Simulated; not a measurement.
```
CELL_PARAMETERS angstrom
5.08032 0.00000 0.00000
0.00000 5.16487 0.00000
0.00000 0.00000 4.89088
ATOMIC_POSITIONS crystal
Hf 0.22259 0.78180 0.27207
Hf 0.72259 0.71820 0.72793
Hf 0.77741 0.21820 0.27207
Hf 0.27741 0.28180 0.72793
O 0.18682 0.16365 0.10453
O 0.68682 0.33635 0.89547
O 0.81318 0.83635 0.10453
O 0.31318 0.66365 0.89547
O 0.00000 0.50000 0.48905
O 0.50000 0.00000 0.51095
O 0.00000 0.00000 0.57562
O 0.50000 0.50000 0.42438
```

Space group P2₁2₁2; a cell that goes back to a database of computed crystals (as listed there, or changed since), not necessarily the ambient phase; computed pressure about 10 GPa in this cell.

These are results of Kohn-Sham DFT of a periodic cell, PBE, built-in PAW, not measurements.

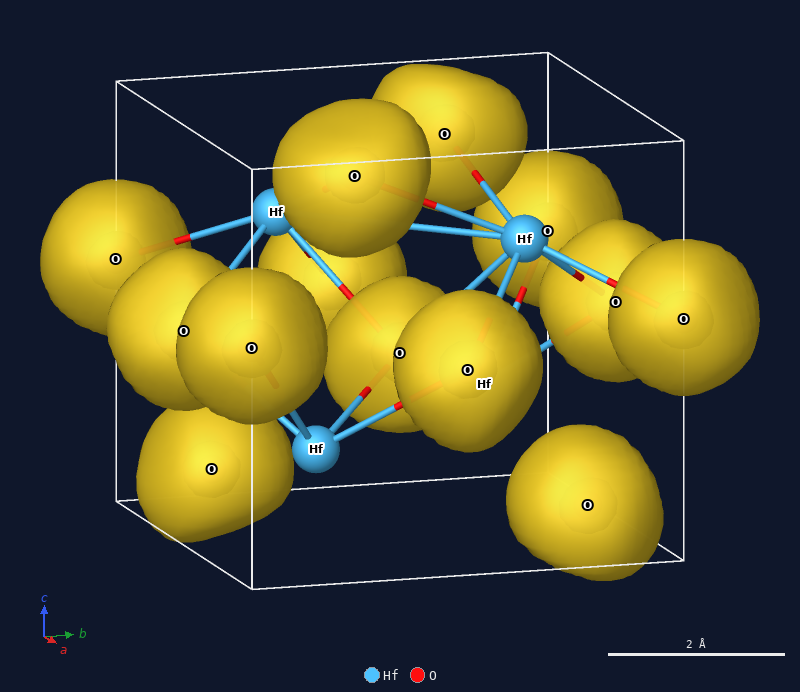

HfO2. Isosurface of the ELF at 0.65 (yellow), seen slightly off an axis. Only the valence region is drawn (cores and ρ < 0.01 e/Å³ removed). Sticks mark near contacts.

Core electrons are frozen (PAW), and the valence fields are smoothed inside the atomic spheres.

> Where are the electrons localised?

The surface consists of eight regions wrapped around O (the valence shell of each), counted in one cell of 12 atoms. Regions shared between cells count once. Along the contacts the grid gives the following. Hf–O (1.99 Å): the ELF peaks at about 0.80 in the valence shell of O, 0.6 Å from its nucleus, and drops to about 0.20 between the two atoms (no shared electron pair shows on this line). Hf–Hf (3.19 Å): the ELF is about 0.10 at the midpoint (no shared electron pair shows on this line).

> Metal or insulator at this level of theory?

It is gapped, with a Kohn–Sham gap of 3.9 eV on the k-point mesh, an upper bound to the gap of this method.

The PBE single point behind this (12 atoms in its input) took 30 s (wall time) on 4 threads of Arm Neoverse V1, with a peak memory of 0.99 GiB. Launch command: `dft run input.yaml --threads 4 --pin off --max-ram 11264MiB --backend cpu --events-out ev --progress --plain --runs-dir out`. The host was shared with other jobs. The program was a development build.
